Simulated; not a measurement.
Read the following structure.

```yaml
crystal:
  lattice:
    - [5.85308, 0.00000, 0.00000]
    - [0.00000, 6.15887, 0.00000]
    - [0.00000, 0.00000, 3.16079]
  atoms:
    - { symbol: In, position: [0.00000, 0.50000, 0.09766] }
    - { symbol: Sb, position: [0.00000, 0.00000, 0.15151] }
    - { symbol: In, position: [0.50000, 0.00000, 0.59766] }
    - { symbol: Sb, position: [0.50000, 0.50000, 0.65151] }
```

What would you see if this were drawn?

Answer. The formula is InSb. The symmetry is that of Imm2 (No. 44), on a body-centred orthorhombic lattice. It has 4 atoms to the cell (2 In, 2 Sb). Each In atom has six Sb and two In (3.08 to 3.41 Å to Sb, 3.16 Å to In) around it. The neighbours of Sb are six In and two Sb (3.08 to 3.41 Å to In, 3.16 Å to Sb). The bonds build a three-dimensional framework.

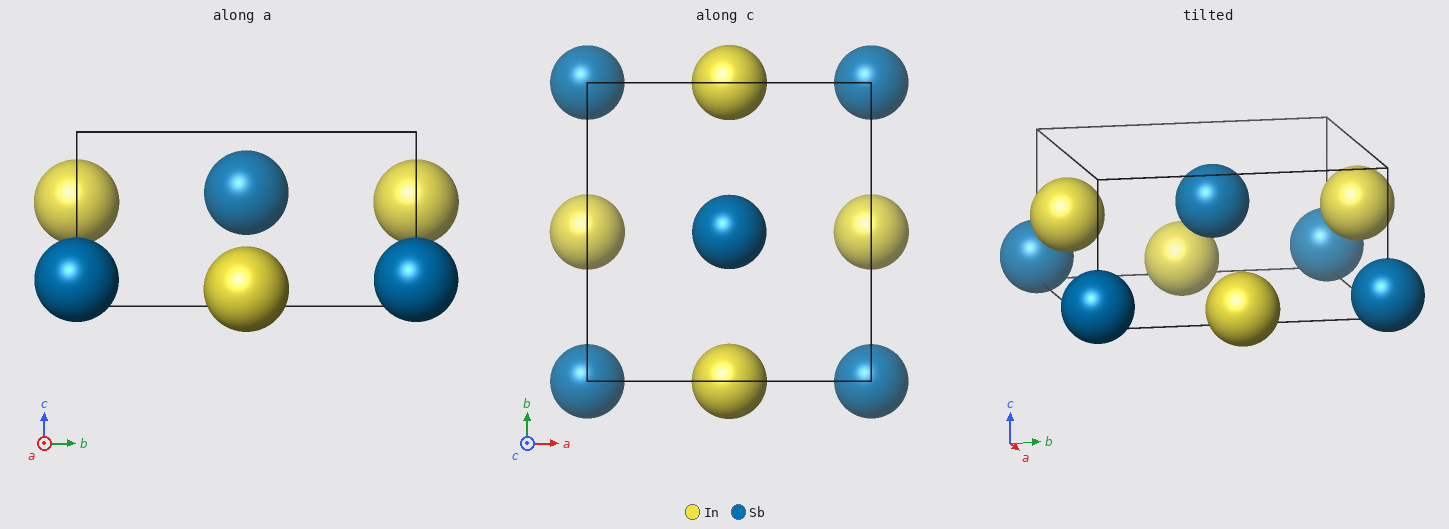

View along the a axis, along the c axis and slightly off an axis, drawn as a spheres-only model. Atoms at the boundary of the conventional unit cell (the box) are drawn once for each face, edge or corner they touch.

The model was built from a structure listed in the Materials Project. Earlier steps of the study may have refined or changed the cell and positions. It was set up as input for a calculation with the program.

The PBE single point behind this (16 atoms in its input) was stopped at its time limit after 27 s of wall time on 4 threads (processor not recorded). Command: `dft run input.yaml --threads 4 --pin off --max-ram 5120MiB --backend cpu --events-out ev --progress --plain --runs-dir out`. The program was a development build.
